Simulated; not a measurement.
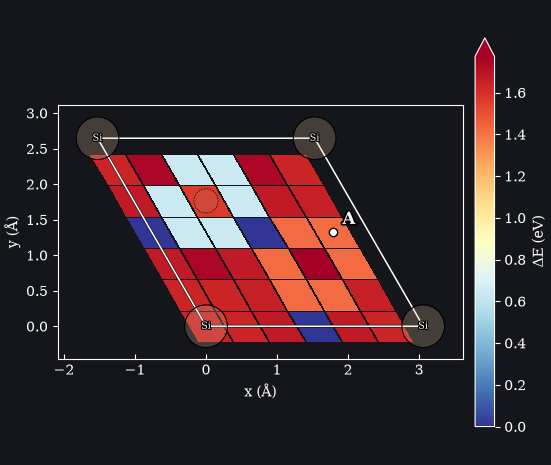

N on a SiC(001) slab cut from the P6_3mc phase, its upper half relaxed before the scan (8 atoms of substrate and one adsorbate in a 1 × 1 cell). N is moved over the surface cell; relaxed at each place: the height of the adsorbate's atoms; substrate rigid; the origin of the map has the adsorbate above Si8. Places are given modulo a cell vector. The map is drawn in real space over the plane of the surface. The scan uses a 6 × 6 grid; 10 points were computed and 26 follow by symmetry. Energies are in eV, from the lowest grid point. Energies and slopes of some neighbouring points disagree (a jump in structure or state, or too coarse a mesh). The magnetic moment jumps between some neighbouring points. With one adsorbate in each 1 × 1 cell, its nearest image is 3.1 Å away, so neighbouring adsorbates interact. Computed with DFT LDA, scalar-relativistic, plane waves, PAW. Settings: cutoff 420 eV, k-mesh 9×9×1, gaussian smearing 0.05 eV, spin-polarised.

The picture shows one coloured cell a grid point, labelled circles for the atoms of the top layer and small ones for the second layer, the outline of one cell of the plane, one colour for all values above the top of the scale, the point A.

Is A at rest? If not, where is it pushed?

A, at (5/6, 3/6) of the cell vectors, is not a stationary point. The computed force is 3.1 eV/Å in the plane, pointing down and right in the picture (components 2.8 and −1.5 eV/Å).

PAW datasets: the set soft_1.

Time and hardware: the run behind this (9 atoms in its input) took 34 min of wall time on one thread of Arm Neoverse V2. Launch command: `dft run input.yaml --threads 1 --pin off --max-ram 3072MiB --backend cpu --events-out ev --progress --plain --runs-dir out`. The host was shared with other jobs. The program was a development build.
